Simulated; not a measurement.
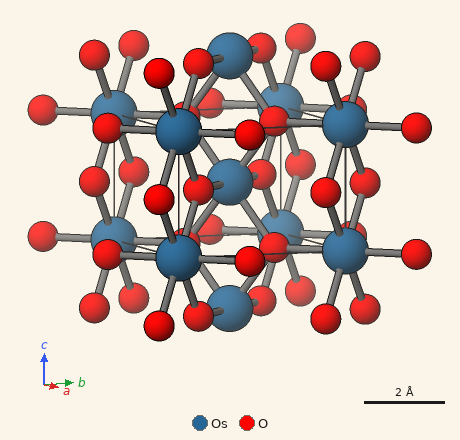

Starting structure of crystalline OsO₂ (built on the OsO2-type type). Style: ball-and-stick. Shown: the cell of the calculation, slightly off an axis.

These are results of DFT PBE+U, scalar-relativistic, plane waves, PAW, not measurements.

Input
```yaml
crystal:
  lattice:
    - [4.5132184474, 0.0, 0.0]
    - [0.0, 4.5132184474, 0.0]
    - [0.0, 0.0, 3.2088451842]
  atoms:
    - { symbol: Os, position: [0.0, 0.0, 0.0], spin: -0.71 }
    - { symbol: Os, position: [0.5, 0.5, 0.5], spin: 0.71 }
    - { symbol: O, position: [0.3067754253, 0.3067754253, 0.0] }
    - { symbol: O, position: [0.1932245747, 0.8067754253, 0.5] }
    - { symbol: O, position: [0.6932245747, 0.6932245747, 0.0] }
    - { symbol: O, position: [0.8067754253, 0.1932245747, 0.5] }
basis:
  ecutwfc: 420
  ecutrho_ratio: 4
kpoints:
  mp_grid: { grid: [6, 6, 8] }
hamiltonian:
  xc: pbe
  hubbard: { sites: [{ species: Os, l: d, u_eff: 2.0 }] }
scf:
  occupations: { method: gaussian, width: 0.05 }
  lower_state_search: "off"
output:
  forces: true
  stress: true
  eigenvalues: true
  populations: true
magnetization:
  spin_polarized: true
relax:
  f_tol: 0.01
  max_steps: 40
  cell: { stress_tol: 0.1, fix: [volume] }
checkpoint:
  read: start.run
  write: ck
  compress: false
  write_wavefunctions: false
  write_every: 100000
```

Command:
```bash
dft run input.yaml --threads 4 --pin off --max-ram 7168MiB --backend cpu --events-out ev --progress --plain --runs-dir out
```

Where does the relaxation end?

Answer. The largest moves relative to the cell, 0.005 Å, are those of O3, O4, O5 and O6. O4 goes along [1 −1 0]. Os stays in place. The drawn cell changes at constant volume: a = b 4.513 → 4.523 Å (+0.2 %), c 3.209 → 3.195 Å (−0.4 %). The space group stays P4_2/mnm (No. 136). The energy falls by 2.4 meV per cell of the calculation in 3 accepted moves (5 points after the start). The largest force component goes from 0.056 to 0.0054 eV/Å. Pressure: 2.77 GPa at the start and 3.07 GPa at the end. The line search rejected the trial step at point 3 of the run. The SCF was repeated once at an unchanged geometry on a basis and grid sized afresh for the cell, which shifted the energy by 0.2 meV per cell of the calculation at most. The run took 25 s on 4 threads of Arm Neoverse V2, with other jobs on the host, peak memory 0.63 GiB.

History of the run:

| step | E − E(0), meV/atom | largest force component, eV/Å | pressure, GPa | note |
| --- | --- | --- | --- | --- |
| 0 | 0.00 | 0.0559 | 2.77 |  |
| 1 | -0.32 | 0.0014 | 3.19 |  |
| 2 | -0.37 | 0.0054 | 3.07 |  |
| 3 | 2.59 | 0.3433 | 3.19 | rejected |
| 4 | -0.37 | 0.0054 | 3.07 |  |
| 5 | -0.41 | 0.0054 | 3.07 | same geometry, new basis |
